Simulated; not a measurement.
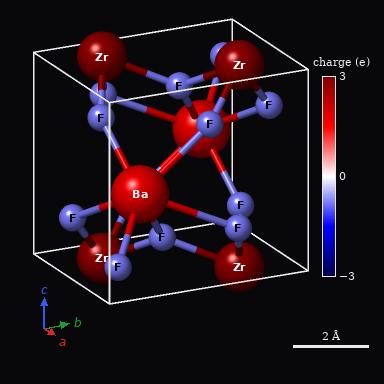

Shown here is a ball-and-stick view of the crystal, taken slightly off an axis. One simulation cell is outlined, and atoms on its boundary appear in each equivalent place. The atoms of this BaZrF$_{6}$ cell are coloured by their Bader charge.

Computational set-up: DFT, PAW plane waves, PBE, a 420 eV plane-wave basis, k-grid 4×4×5, Fermi-Dirac smearing of 0.1 eV, no spin polarisation.

What charges do the elements carry?

Most positive: Zr; most negative: F. Charges: about Ba +1.7 e; Zr +2.8 e; F -0.8 e.

The picture shows a measured structure from the Crystallography Open Database, scaled to 99.7 % of the listed volume; the geometry isn't optimised. It was run through an electronic-structure code as a DFT input.

At this level of theory the cell isn't at rest (compressed, at 5 GPa), so its distances can differ from those at equilibrium, the more so the softer the solid.

Run time: the run behind this (16 atoms in its input) took 83 s of wall time on one thread (processor not recorded). The program was a development build.
